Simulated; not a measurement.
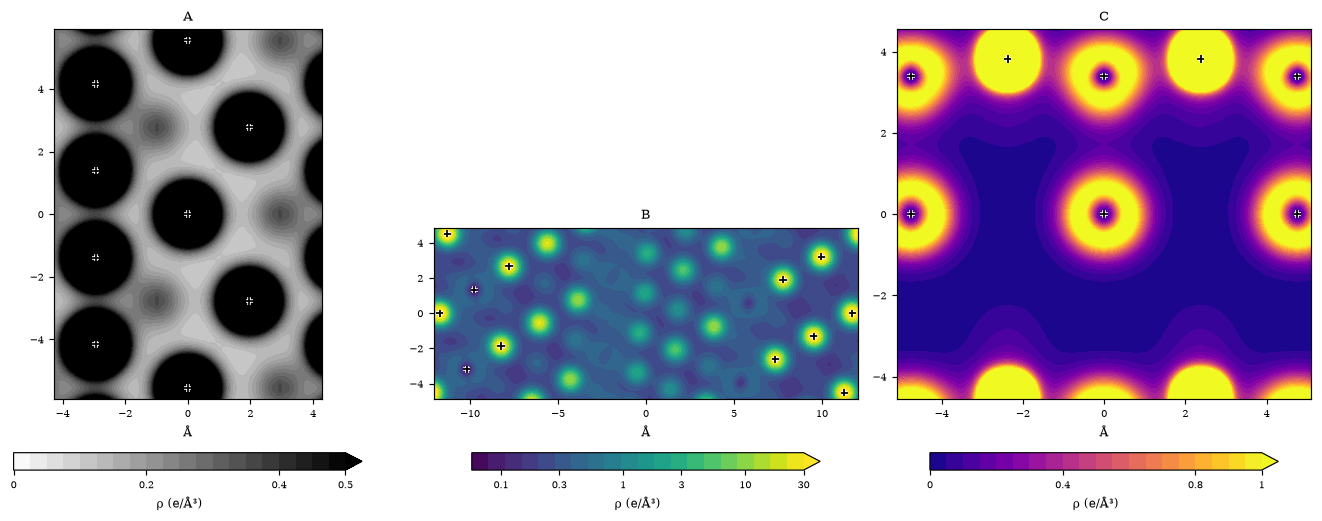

The valence charge density (pseudo) of 3 systems, each on a plane through atoms (crosses mark nuclei in the plane).

These are results of Kohn-Sham DFT of a periodic cell, PBEsol, built-in PAW, not measurements.

System 1: CrSBr, the (100) plane of the conventional cell. Space group Pmmn; a structure from a database of computed crystals, not necessarily the ambient phase; not relaxed (largest force 0.3 eV/Å); computed pressure about −3 GPa in this cell; spin-polarised.

System 2: PbAu$_{2}$, the (011) plane of the conventional cell. Space group Fd-3m; computed pressure about 5 GPa in this cell.

System 3: SiNi$_{3}$, the (111) plane of the conventional cell. Space group R-3m; a structure from a database of computed crystals, not necessarily the ambient phase; computed pressure about −13 GPa in this cell; spin-polarised.

```xyz
12
Lattice="2.6196 0.0000 0.0000 -1.3098 2.2687 0.0000 0.0000 0.0000 23.2884" Properties=species:S:1:pos:R:3 pbc="T T T"
Ni    0.0000    0.0000    5.9323
Ni    1.3098    0.7562   13.6952
Ni    0.0000    1.5125   21.4580
Ni    0.0000    1.5125    3.8815
Ni    0.0000    0.0000   11.6442
Ni    1.3098    0.7562   19.4070
Ni    1.3098    0.7562    1.8305
Ni    0.0000    1.5125    9.5932
Ni    0.0000    0.0000   17.3562
Si    0.0000    0.0000    0.0000
Si    1.3098    0.7562    7.7627
Si    0.0000    1.5125   15.5257
```

Question: Match each panel to its system.

Answer: Panel A is system 2, PbAu$_{2}$: the plane holds Pb and Au. Au–Au (2.77 Å): the density is about 0.36 e/Å³ at the midpoint. Panel B is system 3, SiNi$_{3}$: the plane holds Ni and Si. Si–Ni (2.37 Å): the density is about 0.44 e/Å³ at the midpoint. Panel C is system 1, CrSBr: the plane holds Br, Cr and S. Cr–S (2.42 Å): ρ at the midpoint is about 0.45 e/Å³.

Wall time of the runs: PBEsol cell relaxation (6 atoms), 17 s on 2 threads of Intel Xeon Platinum 8488C (Sapphire Rapids); PBEsol single point (2 runs, 4 to 6 atoms), 43 to 77 s each on one thread of Intel Xeon at 2.3 GHz. Launch command of the longest: `dft run input.yaml --threads 1 --pin off --max-ram 3584MiB --backend cpu --events-out ev --progress --plain --runs-dir out`. This isn't a like-for-like benchmark. The hosts were shared, and the program was a development build.
